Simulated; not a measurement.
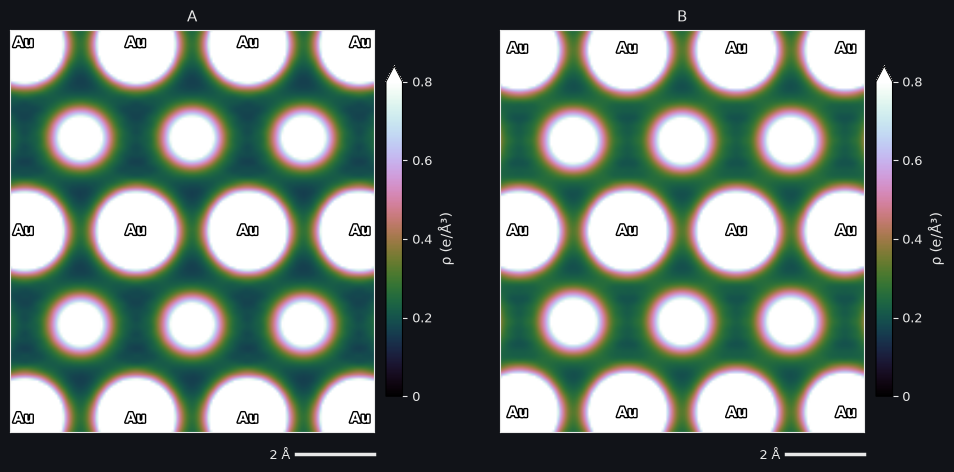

Au. The valence charge density (pseudo) of two cells that differ in size, on the (010) plane of each (indices in the axes of the calculation cell), at one length scale and on one colour scale; one has 16.1 and the other 17.4 Å³ an atom.

Level of theory: DFT PBE, scalar-relativistic, plane waves, PAW.

In a PAW calculation such maps are meaningful between the atoms, not at the nuclei.

The larger cell:

```
Au
1.0
     2.88665    0.00000    0.00000
    -1.44332    2.49991    0.00000
     0.00000    0.00000    4.82838
Au
2
Cartesian
  0.0000 1.6666 3.6213
  1.4433 0.8333 1.2071
```

The smaller cell: a = 2.813 Å, b = 2.813 Å, c = 4.685 Å, α = 90.00°, β = 90.00°, γ = 120.00°.

Which panel shows the smaller cell, and what does the compression change?

Answer. Panel B is the smaller cell, by 8 % in volume. From the larger cell to the smaller, Au–Au goes from 2.89 to 2.81 Å, and the density at its midpoint from 0.28 to 0.32 e/Å³; the pressure goes from 5 to 22 GPa.

Of two timed runs behind this (PBE cell relaxation; inputs of 2 atoms), the shorter took 24 s of wall time and the longer 28 s, on one thread of Intel Xeon 6975P-C (Granite Rapids). The hosts were shared, so the times are rough. The program was a development build.
